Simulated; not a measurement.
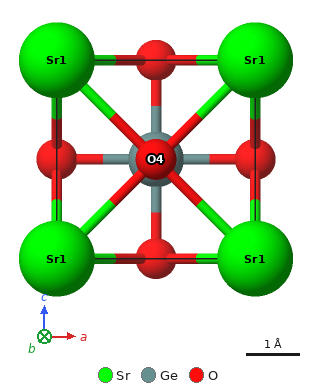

Starting structure of a crystal of SrGeO$_{3}$ (set up in Pm-3m). A ball-and-stick model of the cell of the calculation, seen along the b axis.

Method: DFT PBE, scalar-relativistic, plane waves, PAW.

The input:
```yaml
crystal:
  lattice:
    - [3.7978, 0.0, 0.0]
    - [0.0, 3.7978, 0.0]
    - [0.0, 0.0, 3.7978]
  atoms:
    - { symbol: Sr, position: [0.0, 0.0, 0.0] }
    - { symbol: Ge, position: [0.5, 0.5, 0.5] }
    - { symbol: O, position: [0.0, 0.5, 0.5] }
    - { symbol: O, position: [0.5, 0.0, 0.5] }
    - { symbol: O, position: [0.5, 0.5, 0.0] }
basis:
  ecutwfc: 420
kpoints:
  mp_grid: { grid: [10, 10, 10] }
hamiltonian:
  xc: pbe
scf:
  occupations: { method: gaussian, width: 0.02 }
output:
  forces: true
  stress: true
  eigenvalues: true
relax:
  adjacent_minimum: "off"
  f_tol: 0.01
  max_steps: 80
  cell: { stress_tol: 0.05 }
```

Run as
```bash
dft run input.yaml --threads 2 --pin off --max-ram 5120MiB --backend cpu --events-out ev --progress --plain --runs-dir out
```

### What does the optimiser find from here?

Over 4 accepted moves (6 points after the start) the energy falls by 11.4 meV per atom. All forces vanish by symmetry, so only the cell relaxes. Pressure: 7.78 GPa at the start and 0.02 GPa at the end. The SCF was repeated twice at an unchanged geometry on a basis and grid sized afresh for the cell, which shifted the energy by 2.4 meV per atom at most. The atoms keep their places relative to the cell (all moves are under 0.005 Å). The volume changes by +4.5 %, with a = b = c 3.798 → 3.854 Å (+1.5 %). Among the contacts that change: Sr1–O3 2.685 → 2.725 Å, Ge2–O3 1.899 → 1.927 Å. The space group stays Pm-3m (No. 221). The run took 48 s on 2 threads of AMD EPYC (Zen 3) (shared host), peak memory 0.41 GiB.

Step by step:

```csv
step,"E − E(0), meV/atom","pressure, GPa","volume, Å³/atom",note
0,0.00,7.78,10.955,
1,-8.67,2.13,11.287,
2,-9.05,0.12,11.417,
3,-9.03,0.00,11.425,
4,-11.40,0.34,11.425,"same geometry, new basis"
5,-11.33,0.02,11.448,
6,-11.43,0.02,11.448,"same geometry, new basis"
```

After the run, drawn alike:

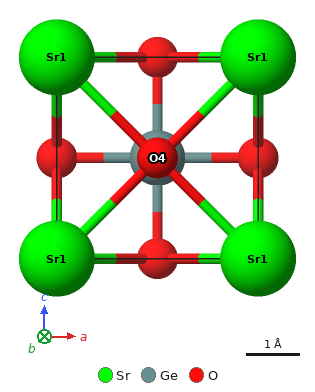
